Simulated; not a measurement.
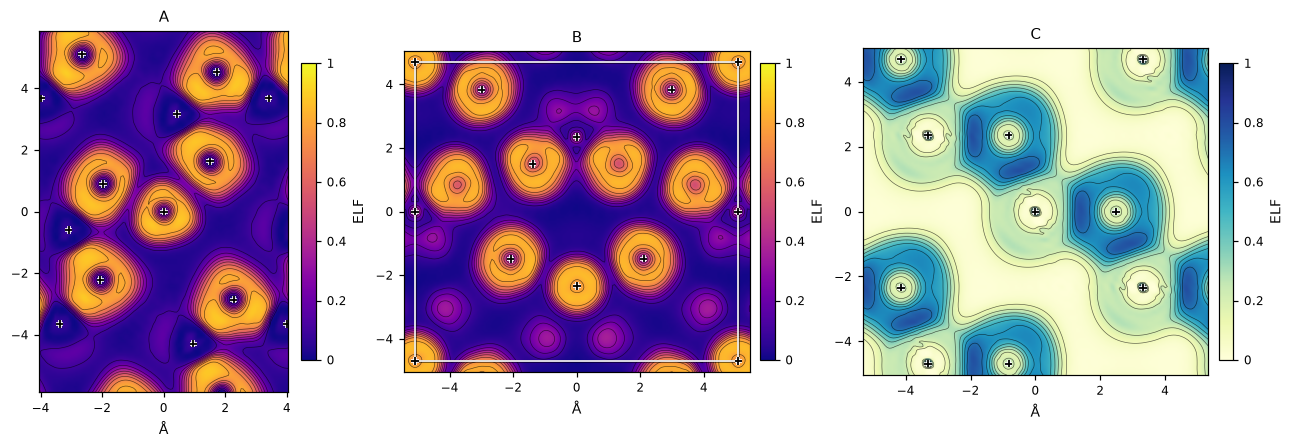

The ELF of 3 systems, each on a plane through atoms (crosses mark nuclei in the plane).

Theory: DFT PBE, scalar-relativistic, plane waves, PAW.

System 1: GaAs, the (100) plane of the calculation cell. Space group F-43m; a structure from a database of computed crystals, not necessarily the ambient phase.

```
Ga As
1.0
    -5.74598   -5.74598    5.74598
     5.74598    5.74598    5.74598
    -5.74598    5.74598   -5.74598
Ga As
16 16
Direct
  0.25000 0.50000 0.25000
  0.50000 0.50000 0.00000
  0.25000 0.75000 0.00000
  0.75000 0.50000 0.75000
  0.50000 0.75000 0.75000
  0.25000 0.00000 0.75000
  0.00000 0.50000 0.50000
  0.75000 0.75000 0.50000
  0.50000 0.00000 0.50000
  0.25000 0.25000 0.50000
  0.00000 0.75000 0.25000
  0.75000 0.00000 0.25000
  0.50000 0.25000 0.25000
  0.00000 0.00000 0.00000
  0.75000 0.25000 0.00000
  0.00000 0.25000 0.75000
  0.00000 0.25000 0.00000
  0.25000 0.25000 0.75000
  0.00000 0.50000 0.75000
  0.50000 0.25000 0.50000
  0.25000 0.50000 0.50000
  0.00000 0.75000 0.50000
  0.75000 0.25000 0.25000
  0.50000 0.50000 0.25000
  0.25000 0.75000 0.25000
  0.00000 0.00000 0.25000
  0.75000 0.50000 0.00000
  0.50000 0.75000 0.00000
  0.25000 0.00000 0.00000
  0.75000 0.75000 0.75000
  0.50000 0.00000 0.75000
  0.75000 0.00000 0.50000
```

System 2: GdAl$_{17}$N$_{18}$ (cell with a defect), the (011̄) plane of the calculation cell. Spin-polarised.

```xyz
36
Lattice="-4.6953 -2.7108 5.0180 4.6953 -2.7108 5.0180 0.0000 5.4217 5.0180" Properties=species:S:1:pos:R:3 pbc="T T T"
Gd    0.0000   -1.8073    7.4969
Al   -1.5969    0.9288    7.5217
Al    3.1679   -1.7923    7.5217
Al   -3.1679   -1.7923    7.5217
Al    1.5969    0.9288    7.5217
Al    1.5710    0.8635   12.5397
Al    0.0000    3.6145    7.5367
Al    0.0000   -1.8073   12.5100
Al   -1.5710    0.8635   12.5397
Al   -1.5865   -0.8912   10.1104
Al   -3.1350    1.8045   10.0216
Al    1.5865   -0.8912   10.1104
Al    0.0000    1.8128    5.0036
Al    0.0000    1.7460    9.9778
Al    0.0000   -3.6392   10.1104
Al   -1.6181   -0.8730    4.9598
Al    3.1350    1.8045   10.0216
Al    1.6181   -0.8730    4.9598
N     0.0000   -1.8072    9.7166
N    -1.5805    0.8832    9.4185
N    -1.5751    0.9272    4.4005
N     1.5751    0.9272    4.4005
N     1.5805    0.8832    9.4185
N    -3.1556   -1.8103    4.4005
N     0.0000   -1.8073    4.4660
N     0.0000    3.6145    4.4159
N     3.1556   -1.8103    4.4005
N    -1.7834   -0.7775    6.8144
N    -3.1134    1.8170    6.9711
N     1.7834   -0.7775    6.8144
N     0.0000    1.7877    1.9530
N     0.0000    1.8021    6.9364
N     0.0000    1.5552   11.8324
N    -1.5695   -0.9011    1.9184
N     3.1134    1.8170    6.9711
N     1.5695   -0.9011    1.9184
```

System 3: Hf$_{5}$Si$_{6}$SnO$_{24}$ (cell with a defect), the (110) plane of the calculation cell. 

> Which map belongs to which system?

Panel A is system 2, GdAl$_{17}$N$_{18}$: the plane holds Gd, Al and N. Al–N (1.86 Å): the ELF peaks at about 0.85 in the valence shell of N, 0.8 Å from its nucleus, and is about 0.85 at the midpoint. Panel B is system 3, Hf$_{5}$Si$_{6}$SnO$_{24}$: the plane holds Hf, Si and O. Si–O (1.65 Å): the ELF peaks at about 0.85 between the atoms, as expected for a shared but strongly polarised pair. Panel C is system 1, GaAs: the plane holds Ga and As. Ga–As (2.49 Å): the ELF peaks at about 0.80 between the atoms: localised, covalent bonding.

Wall-clock times: PBE single point (32 atoms), 22 s; PBE relaxation (2 runs, 36 atoms), 15 to 38 s each. They ran on 8 threads of Arm Neoverse V1 or Arm Neoverse V2. Launch command: `dft run input.yaml --threads 8 --pin off --max-ram 16384MiB --backend cpu --events-out ev --progress --plain --runs-dir out`. The times give a sense of scale, and aren't a controlled comparison. The hosts were shared, and the program was a development build.
